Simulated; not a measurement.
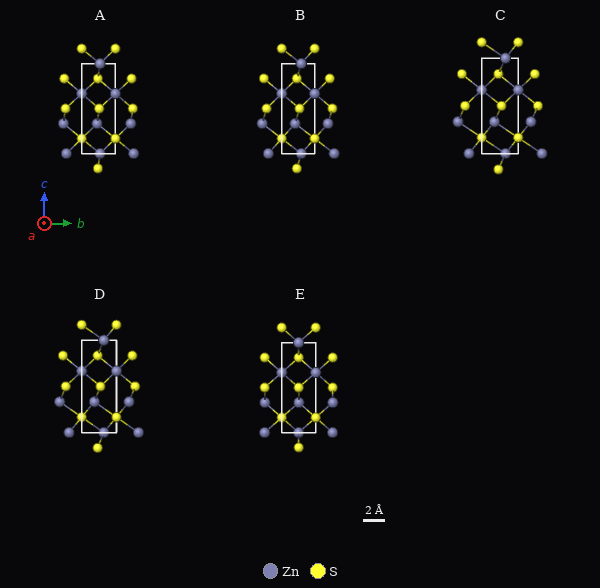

5 geometries from one relaxation of a crystal of ZnS (a generated structure, set up in P3_221) (coarse preliminary run), in shuffled order. The picture is a ball-and-stick view of the cell of the calculation, seen along the a axis.

Case: Hg → Zn, Te → S on all its sites, cell and atoms relaxed.

Level of theory: DFT PBE+D3(BJ), scalar-relativistic, plane waves, PAW. Settings: plane-wave cutoff 420 eV; k-point mesh 6 × 6 × 2; occupations gaussian; smearing width 0.1 eV; no spin polarisation; cell and atoms relaxed; force threshold 0.05 eV/Å; at most 60 steps.

Q: Put them in the order of the run, from the start to the converged end.

A: C, D, B, A, E. They are steps 0, 1, 2, 3, 6, at +1.472 eV per cell of the calculation, +0.486 eV per cell of the calculation, +0.224 eV per cell of the calculation, +35.4 meV per cell of the calculation relative to the last. After 5 accepted moves (6 points after the start) the energy has fallen by 1.472 eV per cell of the calculation. Largest force component: 0.94 eV/Å at the start, 0.015 eV/Å at the end. Pressure: −11.21 GPa at the start and −0.03 GPa at the end. At 1 point the geometry stayed and the basis and grid were re-selected for the new cell (energy shift of 7.3 meV per cell of the calculation at most each time). The largest moves relative to the cell, 0.58 Å, are those of Zn atoms. By element the largest moves are Zn 0.58 Å, S 0.16 Å. The drawn cell changes as follows: a = b 4.031 → 3.756 Å (−6.8 %), c 9.132 → 8.613 Å (−5.7 %); the volume changes by −18.1 %. Among the contacts that change: S–Zn 2.786 → 2.360 Å, S–Zn 2.452 → 2.369 Å. Bond angles that change, for instance: S–Zn–S 165.5° → 132.6°, S–Zn–S 104.5° → 133.8°, Zn–S–Zn 105.3° → 133.7°. The space group, which depends on the tolerance, stays P3_221 (No. 154).

Run time: the PBE+D3(BJ) cell relaxation behind this (6 atoms in its input) took 21 s of wall time on one thread of Intel Xeon 6975P-C (Granite Rapids), with a peak memory of 0.42 GiB. Launch command: `dft run input.yaml --threads 1 --pin off --max-ram 2560MiB --backend cpu --events-out ev --progress --plain --runs-dir out`. The host was shared, so the time is rough. The program was a development build.
